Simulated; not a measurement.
```
Mg N C
1.0
     3.26009    0.00000    0.00000
    -1.63004    2.82332    0.00000
     0.00000    0.00000   14.14703
Mg N C
3 6 3
Cartesian
  0.0000 0.0000 0.0000
  1.6301 0.9411 4.7156
  0.0000 1.8822 9.4314
  0.0000 1.8822 3.5829
  0.0000 0.0000 8.2986
  1.6301 0.9411 13.0143
  0.0000 1.8822 1.1328
  0.0000 0.0000 5.8484
  1.6301 0.9411 10.5642
  0.0000 1.8822 2.3579
  0.0000 0.0000 7.0735
  1.6301 0.9411 11.7891
```

Space group R-3m; a cell that goes back to a database of computed crystals (as listed there, or changed since), not necessarily the ambient phase; computed pressure about −4 GPa in this cell.

Computed with Kohn-Sham DFT of a periodic cell, LDA, built-in PAW accurate.

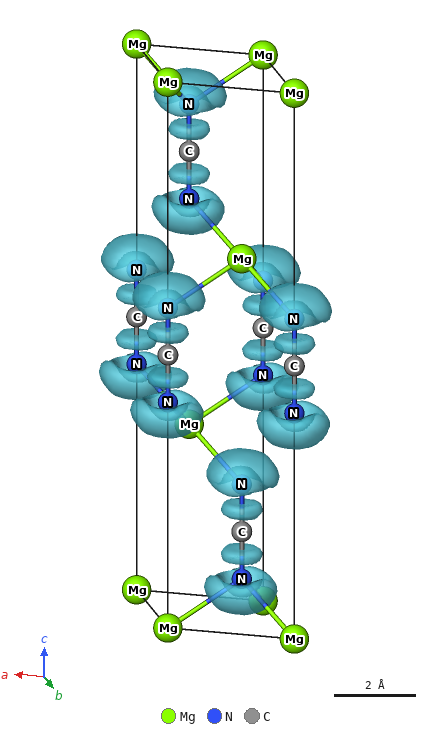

MgCN₂. Isosurface of the ELF at 0.8 (cyan), seen at an oblique angle. Core shells and regions of very low density are left out. Sticks mark near contacts.

Core electrons are frozen (PAW), and the valence fields are smoothed inside the atomic spheres.

> Where are the electrons localised?

The ELF exceeds this value in six regions between bonded C–N atoms (shared pairs) and six regions wrapped around N (the valence shell of each), counted in one cell of 12 atoms. Any copies at cell faces, edges or corners count once. Profiles from the grid: C–N (1.22 Å): the ELF peaks at about 0.85 between the atoms (inside overlapping PAW spheres, so only a guide); a multiple bond. Mg–N (2.20 Å): the ELF peaks at about 0.90 in the valence shell of N, 0.7 Å from its nucleus, and falls to about 0.05 next to Mg: an ionic contact with no shared pair.

> Does the calculation give a band gap?

It is gapped, with a Kohn–Sham gap of 3.6 eV at the computed k-points, an upper bound to the gap of this method.

Cost: the run behind this (4 atoms in its input) took 53 s of wall time on 2 threads of AMD EPYC 7R43 (Zen 3). Launch command: `dft run input.yaml --threads 2 --pin off --max-ram 5120MiB --backend cpu --events-out ev --progress --plain --runs-dir out`. The host was shared with other jobs. The program was a development build.
